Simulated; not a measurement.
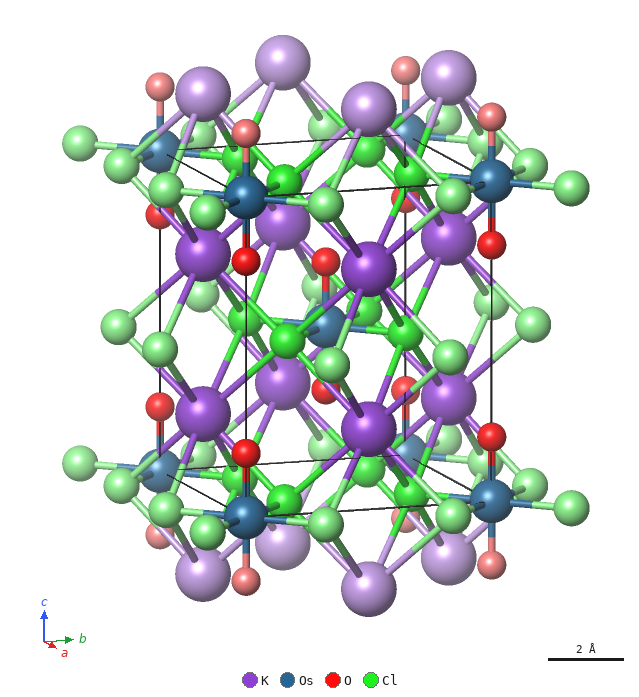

Structure drawing (ball-and-stick), viewed slightly off an axis. Atoms at the boundary of the conventional unit cell (the box) are drawn once for each face, edge or corner they touch. The first bonded neighbours in the surrounding cells are also shown, in fainter colours.

Edges and angles: a = 6.991 Å, b = 6.991 Å, c = 8.752 Å, α = 90.00°, β = 90.00°, γ = 90.00°.

The composition is K2OsCl4O2.

What are the crystal system and the lattice centring?

Answer. Body-centred tetragonal.

Which space group does it belong to?

Answer. I4/mmm (No. 139), with K on 4d, Os on 2a, O on 4e and Cl on 8h.

What extended units do the bonds make?

Answer. With all bonds counted the structure is a three-dimensional framework. Leaving out the bonds to K, what remains is separate OsCl4O2 groups.

The structure comes from a structure as deposited in the Crystallography Open Database. Earlier steps of the study may have refined or changed the cell and positions. It was set up as input for a calculation with the program.

Cost: the run behind this (9 atoms in its input) lasted 11 s of wall time on 2 threads of Arm Neoverse V1, with a peak memory of 0.65 GiB. Command: `dft run input.yaml --threads 2 --pin off --max-ram 5120MiB --backend cpu --events-out ev --progress --plain --runs-dir out`. The host was shared, so the time is rough. The program was a development build.
